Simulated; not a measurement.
Single-point calculation, with input and output: WO3

System: WO3 (P4/ncc, 16 atoms in the cell).
Method: DFT PBE, scalar-relativistic, plane waves, PAW, no spin polarisation.

The structure derives from a Materials Project entry. It belongs to a series of runs on one base structure; here: structure listed in a database for this formula (P4/ncc, No. 130). Figures and captions count atoms from 1; the log counts them from 0 in places.

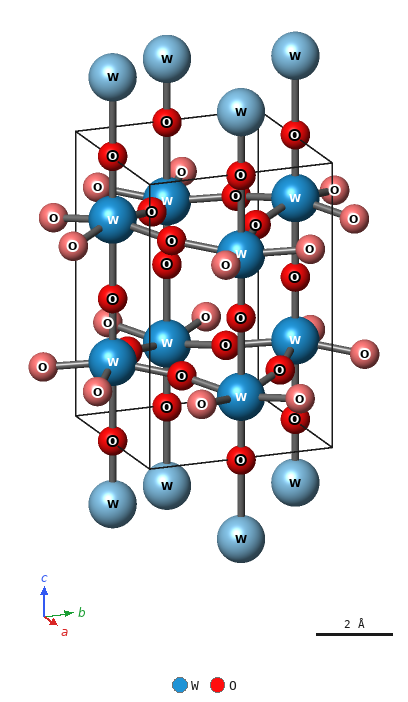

The structure (ball-and-stick view of the cell of the calculation, seen at an oblique angle; neighbours outside the cell are drawn fainter). Near neighbours in the crystal (not all of them lie inside the picture): W has 6 O at 1.76 to 2.19 Å; O has 2 W at 1.76 to 2.19 Å.

## Key numbers

```tsv
quantity	value
outcome	converged
space group (tolerance 0.01 Å)	P4/ncc (130)
electrons treated	128
free energy	−48353.4247 eV
Fermi energy	6.690 eV
gap on the k-point mesh	1.16 eV
pressure	3.54 GPa
largest force (length of the vector)	0.099 eV/Å
hardware	1 thread of Arm Neoverse V1, 24 GiB of memory available, shared host
wall time	16 s
peak memory	0.51 GiB
```

## Remarks

Spin–orbit coupling is left out, which matters for W.

## The input
```yaml
crystal:
  lattice:
    - [5.23658196, 0.0, 0.0]
    - [0.0, 5.23658196, 0.0]
    - [0.0, 0.0, 7.89915727]
  atoms:
    - { symbol: W, position: [0.0, 0.5, 0.21665774] }
    - { symbol: W, position: [0.0, 0.5, 0.71665774] }
    - { symbol: W, position: [0.5, 0.0, 0.28334226] }
    - { symbol: W, position: [0.5, 0.0, 0.78334226] }
    - { symbol: O, position: [0.29704974, 0.29704974, 0.75] }
    - { symbol: O, position: [0.79704974, 0.79704974, 0.25] }
    - { symbol: O, position: [0.29704974, 0.70295026, 0.25] }
    - { symbol: O, position: [0.20295026, 0.20295026, 0.25] }
    - { symbol: O, position: [0.79704974, 0.20295026, 0.75] }
    - { symbol: O, position: [0.70295026, 0.70295026, 0.75] }
    - { symbol: O, position: [0.20295026, 0.79704974, 0.75] }
    - { symbol: O, position: [0.70295026, 0.29704974, 0.25] }
    - { symbol: O, position: [0.0, 0.5, 0.99419025] }
    - { symbol: O, position: [0.5, 0.0, 0.50580975] }
    - { symbol: O, position: [0.0, 0.5, 0.49419025] }
    - { symbol: O, position: [0.5, 0.0, 0.00580975] }
basis:
  ecutwfc: 420
kpoints:
  mp_grid: { grid: [4, 4, 2] }
hamiltonian:
  xc: pbe
scf:
  occupations: { method: gaussian, width: 0.1 }
  lower_state_search: "off"
output:
  forces: true
  stress: true
  eigenvalues: true
```

Launch command:
```bash
dft run input.yaml --threads 1 --pin off --max-ram 2560MiB --backend cpu --events-out ev --progress --plain --runs-dir out
```

## The program's output
```
Engine: dft, aarch64-unknown-linux-gnu
Pseudopotentials: kind: paw
Pseudopotential: W, paw, valence charge 14, recommended cutoff 420 eV (normal), W.paw
Pseudopotential: O, paw, valence charge 6, recommended cutoff 420 eV (normal), O.paw
Functional definition: PBE
  parameter kappa = 0.804
  parameter beta = 0.06672455060314922
  exchange = pbe_x(kappa = kappa, mu = beta*pi^2/3)
  correlation = pbe_c(beta = beta)
Crystal: 16 atoms, lattice volume = 216.609 Å³
Basis set: ecut = 420 eV, 4243 PW (Γ), exchange–correlation on 72×72×108 points (8 copies of the dense FFT grid, shifted against one another)
Bands: 80, of which v1, the nominal top of the filled ones, is band 64 counted from 1 (63 counted from 0)
Symmetry: 16 space group operations
Space group: P4/ncc (ITA 130), of the structure as read, at distance tolerance 6.0e-5 Å
k-points: 12 of 32
Non-local potential: W, projectors of the file, l = 0: 3, l = 1: 2, l = 2: 2, l = 3: 1
Non-local potential: O, projectors of the file, l = 0: 2, l = 1: 2, l = 2: 1
PAW form: soft (Blöchl's): semilocal exchange-correlation on the pseudo side does not see the compensation charge
PAW one-centre angular grid: W, 590 points (default); XC on 64 Gauss nodes
PAW one-centre angular grid: O, 110 points (default); XC on 64 Gauss nodes
Initial density: superposition of atomic densities (neutral atoms: chi_scale 0, normalization atom), corrected by the library's trained network
Initial wavefunctions: pseudopotential atomic-orbital guess
Functional: x = pbe(κ = 0.804, μ = 0.2195149727645171), c = pbe(β = 0.06672455060314922)
SCF iter   1: F=—  HF=-48353.421081 eV  |F-HF|=—  |Δ(HF+E_count)|=         —  Δρ=2.77e-3  dr2=7.64e-3  ethr=1.77e-3  ⟨swp⟩=5.9  Hψ=3678  notcnv=0  defer=8
preconditioner: auto → Resta (q_TF=auto, 2.499 Å⁻¹)  ε∞=5.7  [insulator: Δε(μ)=1.177 eV  Ē_g=11.369 eV  σ=0.100 eV  W_gap=1.00  n_scr=50 (ndim 8)  ℏωp=24.7 eV  f_vac=0.174  D(μ)=0.00/eV (n_scr^D=0)  ε∞_Penn≈5.7]
SCF iter   2: F=—  HF=-48353.422462 eV  |F-HF|=—  |Δ(HF+E_count)|=   1.38e-3  Δρ=1.60e-3  dr2=2.32e-3  ethr=5.97e-6  ⟨swp⟩=2.0  Hψ=1824  notcnv=0  defer=13
SCF iter   3: F=—  HF=-48353.423649 eV  |F-HF|=—  |Δ(HF+E_count)|=   1.19e-3  Δρ=8.40e-4  dr2=1.42e-3  ethr=1.81e-6  ⟨swp⟩=2.0  Hψ=1379  notcnv=0
automatic band count: iteration 3 solves 74 bands in place of 80: the levels show a gap, and the empty bands left out lie too high to hold charge; the band table lists the bands solved (type scf.n_extra_bands for more)
SCF iter   4: F=—  HF=-48353.423515 eV  |F-HF|=—  |Δ(HF+E_count)|=   1.34e-4  Δρ=1.30e-4  dr2=2.95e-5  ethr=1.11e-6  ⟨swp⟩=2.0  Hψ=1352  notcnv=0
SCF iter   5: F=—  HF=-48353.424733 eV  |F-HF|=—  |Δ(HF+E_count)|=   1.22e-3  Δρ=4.89e-5  dr2=5.84e-6  ethr=2.30e-8  ⟨swp⟩=2.0  Hψ=1555  notcnv=0
SCF iter   6: F=—  HF=-48353.424737 eV  |F-HF|=—  |Δ(HF+E_count)|=   4.26e-6  Δρ=3.67e-5  dr2=2.19e-6  ethr=4.57e-9  ⟨swp⟩=2.0  Hψ=1409  notcnv=0
SCF iter   7: F=—  HF=-48353.424737 eV  |F-HF|=—  |Δ(HF+E_count)|=   1.10e-7  Δρ=1.45e-5  dr2=6.13e-7  ethr=1.71e-9  ⟨swp⟩=2.0  Hψ=1413  notcnv=0
SCF iter   8: F=-48353.424738 eV  HF=-48353.424738 eV  |F-HF|=8.40e-9  |Δ(HF+E_count)|=   1.34e-7  Δρ=4.04e-6  dr2=5.77e-8  ethr=7.81e-11  ⟨swp⟩=6.8  Hψ=3608  notcnv=0
SCF 1 converged in 8 iterations: F = -48353.424738 eV  dr2 = 5.77e-8
  greatest PAW one-centre occupation: 1.000 electrons in one spin orbital (limit 2), on the W atom at site 3 (counted from 0), in its partial waves of l = 0
```

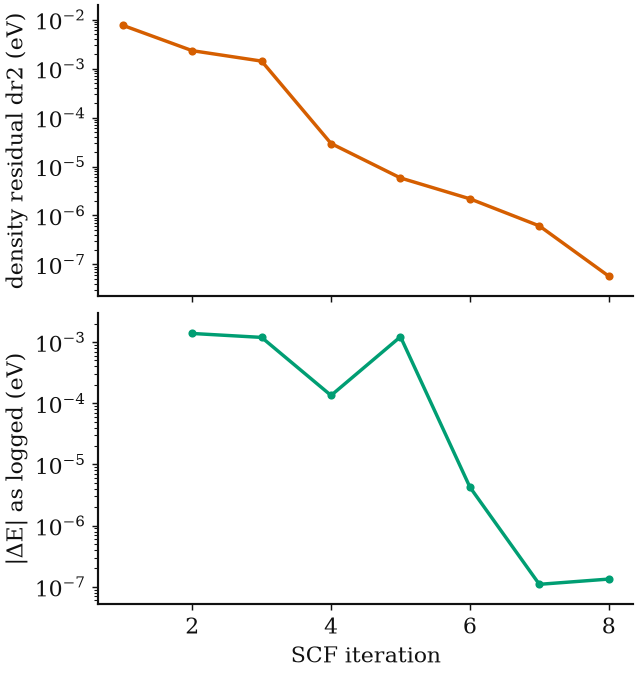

Convergence of the self-consistent field: density residual dr2 and size of the energy change against the SCF iteration. The residual falls at every step.

```
SCF converged after 8 iterations
Free energy (F): -48353.424738 eV
Harris-Foulkes:  -48353.424738 eV  (|F-HF|=8.40e-9)
Internal energy: -48353.424738 eV  (E = F + TS)
E sigma→0 (E₀):  -48353.424738 eV
Fermi energy:    6.690022 eV
--- Per-component energies (eV) ---
  E_band       = -1362.881997
  E_kinetic    = 3881.259942
  E_local      = -10561.588225  (includes V_loc(G=0)·N_el)
  E_nonlocal   = 566.540413
  E_hartree    = 3870.590270
  E_xc         = -1941.080070
  E_vxc        = -2067.828957  (∫ρ·V_xc dr)
  E_paw        = -36142.788610  (= ΣΔE_a)
  E_vpaw       = -922.466453  (= ΣTr[D̂ρ^β])
  E_aug_tail   = 0.029300  (compensation charges beyond the density's cutoff)
  E_ewald      = -8026.387757
  E_smearing   = -0.000000  (= −TS)
  E_closure    = 0.000000  (closes the sum)
  Σ components = -48353.424738   (vs F -48353.424738, Δ=0.00e0)
--- Forces (eV/Å), atoms counted from 1 ---
  atom   1  W      0.00000000     0.00000000    -0.09882264
  atom   2  W      0.00000000     0.00000000    -0.09882264
  atom   3  W      0.00000000     0.00000000     0.09882264
  atom   4  W      0.00000000     0.00000000     0.09882264
  atom   5  O      0.02381393     0.02381393    -0.00000000
  atom   6  O      0.02381393     0.02381393    -0.00000000
  atom   7  O      0.02381393    -0.02381393    -0.00000000
  atom   8  O     -0.02381393    -0.02381393    -0.00000000
  atom   9  O      0.02381393    -0.02381393     0.00000000
  atom  10  O     -0.02381393    -0.02381393    -0.00000000
  atom  11  O     -0.02381393     0.02381393    -0.00000000
  atom  12  O     -0.02381393     0.02381393     0.00000000
  atom  13  O     -0.00000000    -0.00000000     0.02131789
  atom  14  O      0.00000000     0.00000000    -0.02131789
  atom  15  O      0.00000000     0.00000000     0.02131789
  atom  16  O     -0.00000000    -0.00000000    -0.02131789
  max |Σ_I F_I| component: 2.78e-17 eV/Å
--- Stress (GPa, compression-positive) ---
        3.612951       0.000000       0.000000
        0.000000       3.612951       0.000000
        0.000000       0.000000       3.401117
  P = ⅓ Tr σ = 3.5423 GPa (35.423 kbar)
--- Band table (eV; the first three rows and the last of 12) ---
  k-point 0: bands = ["-68.2813", "-68.2812", "-68.2802", "-68.2800", "-32.6582", "-32.6530", "-32.6129", "-32.6085", "-32.5830", "-32.5830", "-32.5805", "-32.5805", "-32.4998", "-32.4998", "-32.4978", "-32.4978", "-12.0819", "-11.8470", "-11.2691", "-11.2596", "-11.2593", "-11.0878", "-10.2797", "-10.1942", "-10.0300", "-10.0300", "-10.0149", "-10.0149", "-0.6019", "-0.6013", "-0.3471", "-0.2038", "-0.0062", "0.0684", "0.7178", "0.7802", "1.0143", "1.0143", "2.2953", "2.2953", "3.1621", "3.1624", "3.1624", "3.5888", "3.5888", "3.6036", "3.6036", "3.8068", "3.8068", "3.9018", "4.1279", "4.8646", "4.8646", "4.9510", "5.0003", "5.1288", "5.4251", "5.4251", "5.4698", "5.4698", "5.9224", "5.9276", "6.0744", "6.0744", "7.2651", "7.2715", "8.1772", "8.1772", "10.1790", "10.1790", "10.7525", "10.7539", "11.3452", "11.3452"]
  k-point 1: bands = ["-68.2812", "-68.2812", "-68.2801", "-68.2801", "-32.6356", "-32.6356", "-32.6308", "-32.6308", "-32.5817", "-32.5817", "-32.5817", "-32.5817", "-32.4988", "-32.4988", "-32.4988", "-32.4988", "-11.9378", "-11.9378", "-11.2642", "-11.2642", "-10.7835", "-10.7835", "-10.7357", "-10.7357", "-10.0225", "-10.0225", "-10.0225", "-10.0225", "-0.6015", "-0.6015", "-0.2109", "-0.2109", "0.7484", "0.7484", "1.3963", "1.3963", "1.5316", "1.5316", "1.5316", "1.5316", "1.8181", "1.8181", "3.3342", "3.3342", "3.3342", "3.3342", "3.7603", "3.7603", "3.7603", "3.7603", "4.3918", "4.3918", "5.0663", "5.0663", "5.4185", "5.4185", "5.4185", "5.4185", "5.5672", "5.5672", "5.5672", "5.5672", "5.9268", "5.9268", "7.2680", "7.2680", "9.2338", "9.2338", "9.2338", "9.2338", "10.7531", "10.7531", "11.5527", "11.5527"]
  k-point 2: bands = ["-68.2811", "-68.2810", "-68.2803", "-68.2802", "-32.6580", "-32.6541", "-32.6132", "-32.6096", "-32.5709", "-32.5702", "-32.5685", "-32.5682", "-32.5121", "-32.5119", "-32.5100", "-32.5099", "-11.8896", "-11.6217", "-11.2988", "-11.1153", "-11.1048", "-11.0468", "-10.3521", "-10.3193", "-10.2513", "-10.2443", "-10.2300", "-10.2055", "-0.1978", "-0.0716", "-0.0688", "-0.0442", "0.3132", "0.4440", "1.0744", "1.1510", "1.1808", "1.2307", "2.1360", "2.1715", "2.6621", "2.7428", "2.9874", "3.0217", "3.0993", "3.1867", "3.3011", "3.6966", "3.8364", "3.9307", "4.2090", "4.2357", "4.6070", "4.6308", "4.7428", "4.8096", "4.8307", "5.3275", "5.3720", "5.4183", "5.8693", "5.8801", "5.9737", "6.0485", "8.2852", "8.3792", "8.6411", "8.8168", "10.2391", "10.3216", "10.7356", "10.8110", "10.9035", "11.1722"]
  k-point 11: bands = ["-68.2807", "-68.2807", "-68.2807", "-68.2807", "-32.6332", "-32.6332", "-32.6332", "-32.6332", "-32.5861", "-32.5861", "-32.5861", "-32.5861", "-32.4950", "-32.4950", "-32.4950", "-32.4950", "-11.5318", "-11.5318", "-11.5318", "-11.5318", "-10.7370", "-10.7370", "-10.7370", "-10.7370", "-10.1391", "-10.1391", "-10.1391", "-10.1391", "-0.5045", "-0.5045", "-0.5045", "-0.5045", "1.4580", "1.4580", "1.4580", "1.4580", "1.6146", "1.6146", "1.6146", "1.6146", "3.0178", "3.0178", "3.0178", "3.0178", "3.4389", "3.4389", "3.4389", "3.4389", "4.0620", "4.0620", "4.0620", "4.0620", "4.2562", "4.2562", "4.2562", "4.2562", "4.8357", "4.8357", "4.8357", "4.8357", "5.4844", "5.4844", "5.4844", "5.4844", "9.3174", "9.3174", "9.3174", "9.3174", "10.1994", "10.1994", "10.1994", "10.1994", "11.5084", "11.5084"]
```

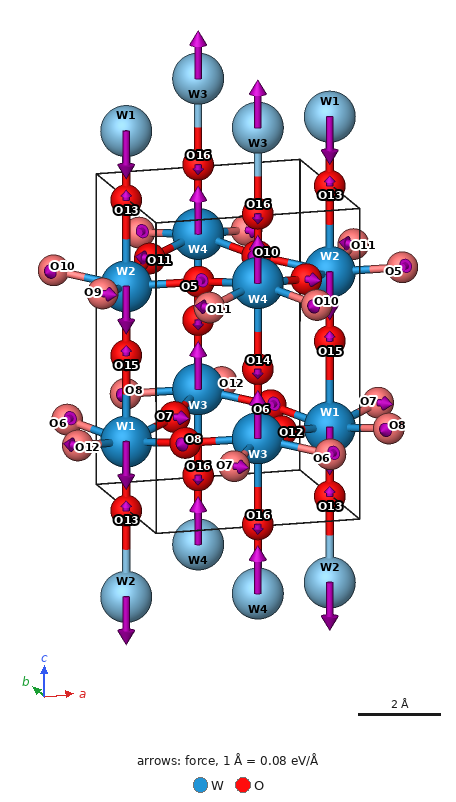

Forces on the atoms as pink arrows (ball-and-stick view of the cell of the calculation, seen slightly off an axis; neighbours outside the cell are drawn fainter; atoms are numbered from 1 in the order of the input). The largest act on all 4 W atoms (0.10 eV/Å); O5, O6, O7, O8, O9, O10 and 2 more (0.03 eV/Å). The geometry is not a stationary point of this energy.
